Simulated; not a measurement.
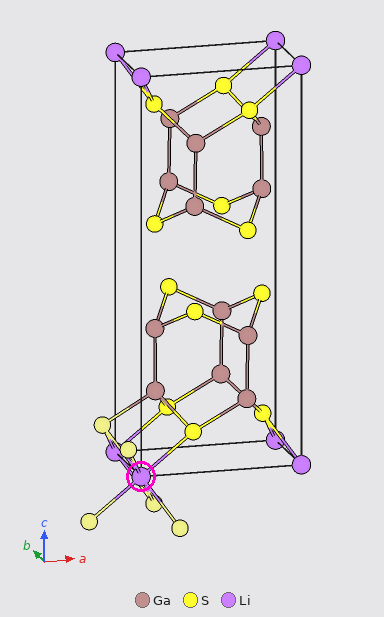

Crystal structure, ball-and-stick style, seen slightly off an axis. The conventional unit cell is drawn as a box. The neighbours of the ringed atom that lie outside the box are added in fainter colours.

The composition is LiGa₈S₈.

What is the coordination of Ga?

Three S and one Ga in a distorted tetrahedral arrangement.

One atom is circled. What is it, and what surrounds it?

It is the only lithium atom in the cell, bonded to six S in an octahedral arrangement.

What kind of network do the bonds form?

The contacts within bonding distance build LiGa8S8 layers parallel to (001).

It goes back to a structure based on an entry of the Crystallography Open Database. The final geometry of a relaxation with DFT PBE+D3(BJ), scalar-relativistic, plane waves, PAW is shown.

The PBE+D3(BJ) cell relaxation behind this (17 atoms in its input) needed 8.4 min of wall time on 2 threads of Arm Neoverse V1, with a peak memory of 1.8 GiB. The host was shared, so the time is rough. The program was a development build.
